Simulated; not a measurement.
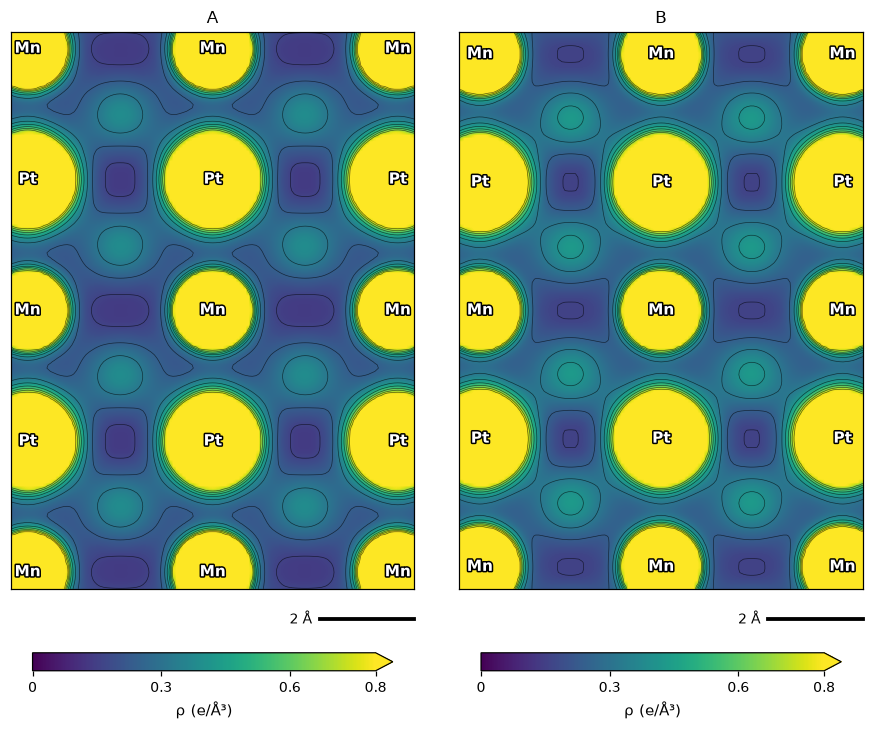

MnPt3. The valence pseudo-density of two cells that differ in size, on the (101) plane of each (indices in the axes of the calculation cell), at one length scale and on one colour scale; one has 14.0 and the other 14.9 Å³ an atom.

The calculation used DFT r2SCAN, scalar-relativistic, plane waves, PAW.

The density is the valence pseudo-density of a PAW calculation; it isn't the true density close to the nuclei.

Question: Which is the denser cell? Describe the effect of the change.

Answer: Panel B is the smaller cell, by 6 % in volume. From the larger cell to the smaller, Mn–Pt goes from 2.76 to 2.71 Å, and the density at its midpoint from 0.3 to 0.33 e/Å³; the pressure goes from 0.0 to 16 GPa; the largest moment (Mn) goes from 4.1 to 3.9 μB.

Of two timed runs behind this (inputs of 4 atoms), the shorter took 1.7 min of wall time and the longer 2.5 min, on one thread of Intel Xeon Platinum 8259CL (Skylake/Cascade Lake). The hosts were shared with other jobs. The program was a development build.
